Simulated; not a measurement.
Consider Ge$_{6}$H (slab).

Input

```
crystal:
  lattice:
    - [4.0133694117, 0.0, 0.0]
    - [0.0, 4.0133694117, 0.0]
    - [0.0, 0.0, 26.0947018161]
  atoms:
    - { symbol: Ge, position: [0.0, 0.5, 0.3257366212] }
    - { symbol: Ge, position: [0.0, 0.0, 0.3801131905] }
    - { symbol: Ge, position: [0.5, 0.0, 0.4344897599] }
    - { symbol: Ge, position: [0.5, 0.5, 0.4886303092] }
    - { symbol: Ge, position: [0.0, 0.5, 0.5439474146] }
    - { symbol: Ge, position: [0.0, 0.0, 0.5986935668] }
    - { symbol: H, position: [0.0, 0.0, 0.6569429391] }
basis:
  ecutwfc: 420
kpoints:
  mp_grid: { grid: [7, 7, 1] }
hamiltonian:
  xc: pbesol
scf:
  occupations: { method: gaussian, width: 0.1 }
output:
  forces: true
  eigenvalues: true
  write_density: true
  write_potential: true
  elf: true
  volumetric_format: npy
relax:
  adjacent_minimum: "off"
  f_tol: 0.03
  max_steps: 70
  constraints: [{ sites: [0, 1, 2] }]
efield:
  axis: 3
  dipole_correction: true
  ramp_width: 0.04
```

Launched as:

```sh
dft run input.yaml --threads 2 --pin off --max-ram 5120MiB --backend cpu --events-out ev --progress --plain --runs-dir out
```

The fields are those of the run's last geometry, not of the input's.

Computed without spin polarisation.

Level of theory: DFT PBEsol, scalar-relativistic, plane waves, PAW.

What can the converged valence pseudo-density and electron localisation function tell about the bonding?

Answer. Ge–H (1.55 Å): ρ at the midpoint is about 1.1 e/Å³; the ELF climbs to about 1 towards the hydrogen.
Ge–Ge (2.39 Å): ρ is about 0.55 e/Å³ halfway; the ELF peaks at about 0.75 between the atoms.
Ge–Ge (2.46 Å): the density is about 0.49 e/Å³ at the midpoint; the ELF peaks at about 0.75 between the atoms.

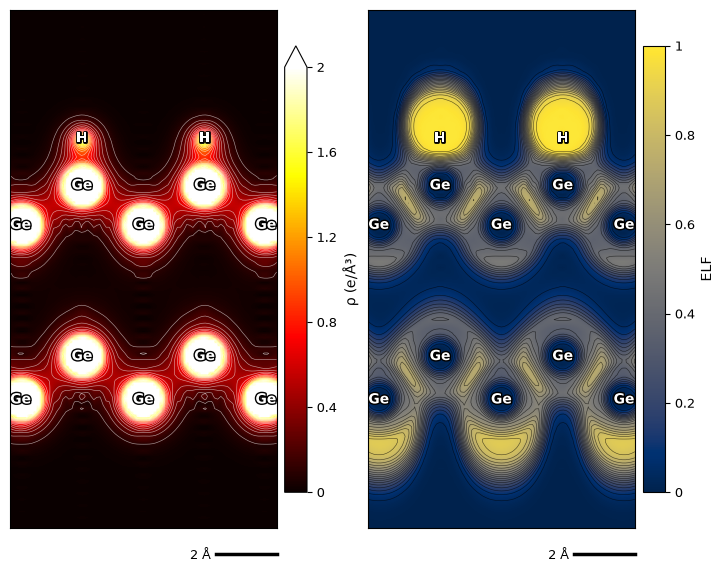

Computed valence pseudo-density and electron localisation function on the (100) plane of the calculation cell, a cut from vacuum to vacuum, in this order. 

The density is the valence pseudo-density of a PAW calculation; it isn't the true density close to the nuclei.

Run time: the PBEsol relaxation behind this (7 atoms in its input) took 51 s of wall time on 2 threads of Intel Xeon Platinum 8375C (Ice Lake), with a peak memory of 0.77 GiB. The host was shared with other jobs. The program was a development build.
